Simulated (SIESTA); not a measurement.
# Cu₃N: 7 runs along one coordinate

System: Cu₃N (Pm-3m, 4 atoms in the cell).
Method: Kohn-Sham DFT of a periodic cell, PBEsol, PseudoDojo 0.4 standard, converted to PSML, no spin polarisation (SIESTA 5.4.2).

The 7 runs differ only in the geometry, by an even scaling of the cell at fixed fractional positions. The structure derives from an entry of the Crystallography Open Database.

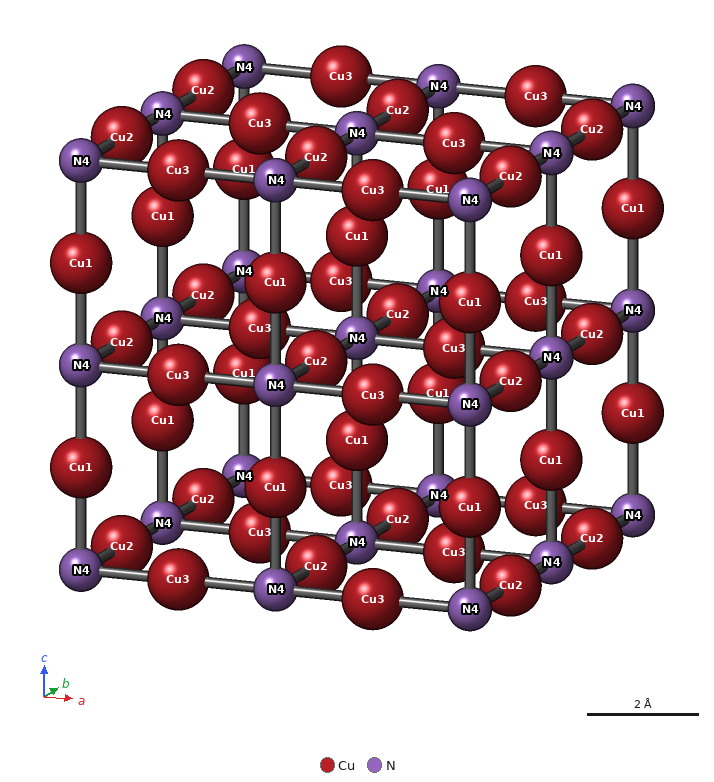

Figure 1. The structure of run 4 (ball-and-stick view of the cell of the calculation, repeated 2 × 2 × 2, seen slightly off an axis; atoms are numbered from 1 in the order of the input). An atom can appear more than once, as a periodic image.

### Input of run 4
```
SystemName                      Cu3N
SystemLabel                     Cu3N
NumberOfSpecies                 2
NumberOfAtoms                   4
%block ChemicalSpeciesLabel
  1  29 Cu
  2   7 N
%endblock ChemicalSpeciesLabel

LatticeConstant                 1.0 Ang
%block LatticeVectors
     3.8070000000     0.0000000000     0.0000000000
     0.0000000000     3.8070000000     0.0000000000
     0.0000000000     0.0000000000     3.8070000000
%endblock LatticeVectors
AtomicCoordinatesFormat         Fractional
%block AtomicCoordinatesAndAtomicSpecies
     0.0000000000     0.0000000000     0.5000000000  1  Cu
     0.0000000000     0.5000000000     0.0000000000  1  Cu
     0.5000000000     0.0000000000     0.0000000000  1  Cu
     0.0000000000     0.0000000000     0.0000000000  2  N
%endblock AtomicCoordinatesAndAtomicSpecies

%block kgrid.MonkhorstPack
    7   0   0  0.0
    0   7   0  0.0
    0   0   7  0.0
%endblock kgrid.MonkhorstPack
XC.Functional                   GGA
XC.Authors                      PBEsol
PAO.BasisSize                   DZP
PAO.EnergyShift                 0.003 Ry
Mesh.Cutoff                     800 Ry
OccupationFunction              FD
ElectronicTemperature           0.05 eV
MaxSCFIterations                120
SCF.MustConverge                false
SCF.Mixer.Method                Pulay
SCF.Mixer.Weight                0.25
SCF.Mixer.History               8
SCF.DM.Tolerance                5.0e-05
SCF.H.Tolerance                 1.0e-03 eV
WriteForces                     true
Charge.Mulliken                 end
Charge.Hirshfeld                end
Charge.Voronoi                  end
SaveRho                         true
SaveElectrostaticPotential      true
%block PAO.Basis
  Cu 5
  n=3 0 2
    2.374 0.000
  n=4 0 2
    7.224 0.000
  n=3 1 2
    2.662 0.000
  n=4 1 1
    7.224
  n=3 2 2
    4.908 0.000
%endblock PAO.Basis
```

Command:
```bash
siesta Cu3N.fdf > Cu3N.out 2>&1
```

Run 3 has the same physical settings and fractional positions; its lattice vectors (Å) are:
```
   3.781449    0.000000    0.000000
   0.000000    3.781449    0.000000
   0.000000    0.000000    3.781449
```

### Results, with one run withheld

```tsv
run	volume per atom (Å³)	free energy per atom, from the lowest run given (meV)	pressure (GPa)	gap on the mesh (eV)
1	12.966	7.05	5.65	0.95
2	13.242	0.00	2.62	0.97
3	13.518	?	?	?
4	13.794	0.78	−2.80	1.02
5	14.070	7.55	−5.05	1.05
6	14.346	17.93	−6.96	1.07
7	14.622	31.54	−8.86	1.04
```

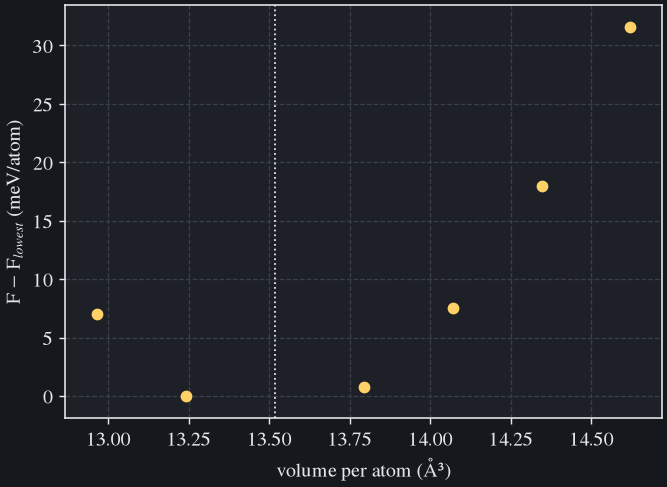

Figure 2. Free energy per atom of the runs given; the dotted line marks run 3.

What should run 3 give?

A cubic polynomial in V^(−2/3) (the Birch–Murnaghan form), fitted to the 6 runs given, misses them by under 0.01 meV per atom. With x = V^(−2/3) − 0.17365 Å⁻², it reads F = 1.2429 − 2238 x + 3.9282e+05 x² + 8.3574e+05 x³ (meV per atom). At run 3 it gives −1.90 meV per atom, and the run itself gives −1.89. The slope of the fit gives a pressure −dF/dV of −0.28 GPa there, and the run prints −0.23 GPa. The fit has its minimum at 13.489 Å³ per atom, where V d²F/dV² gives 131 GPa: the bulk modulus at this level, since symmetry fixes the shape and the positions. The gap on the mesh lies between 0.95 eV (run 1) and 1.07 eV (run 6); run 3 has 1.00 eV. These are gaps of this functional on this mesh, which can miss the band edges; they aren't the measured gap.

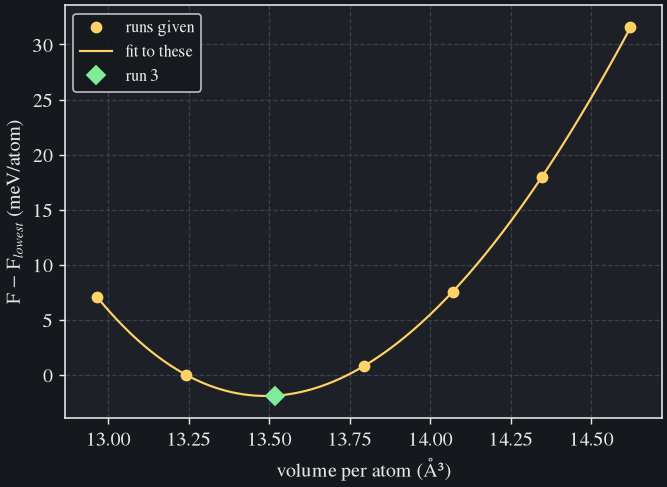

Figure 3. The fit and the withheld run.

### Some lines of the output (run 3)
```
[...]
outcell: Cell volume (Ang**3)        :     54.0723
stepf: Fermi-Dirac step function
siesta: Etot    =    -15698.776878
siesta: FreeEng =    -15698.789659
        iscf     Eharris(eV)        E_KS(eV)     FreeEng(eV)     dDmax    Ef(eV) dHmax(eV)
siesta: E_KS(eV) =           -15744.6923
siesta: E_KS - E_eggbox =    -15744.6923
siesta: Etot    =    -15744.692334
siesta: FreeEng =    -15744.692342
siesta:         Fermi =      -2.664898
siesta: Cell volume =         54.072283 Ang**3
    Orbital volume contribution        =           2.816166 eV
```

Notes: Points of doubt noted for this run: mulliken charges of long orbitals. With a small basis of atomic orbitals these values can differ much from converged plane-wave results.

Cost: 7 timed runs behind this (PBEsol single point; inputs of 4 atoms) needed 73 s to 1.7 min of wall time each (median 91 s), on one thread of Intel Xeon Platinum 8488C (Sapphire Rapids). The hosts were shared with other jobs.
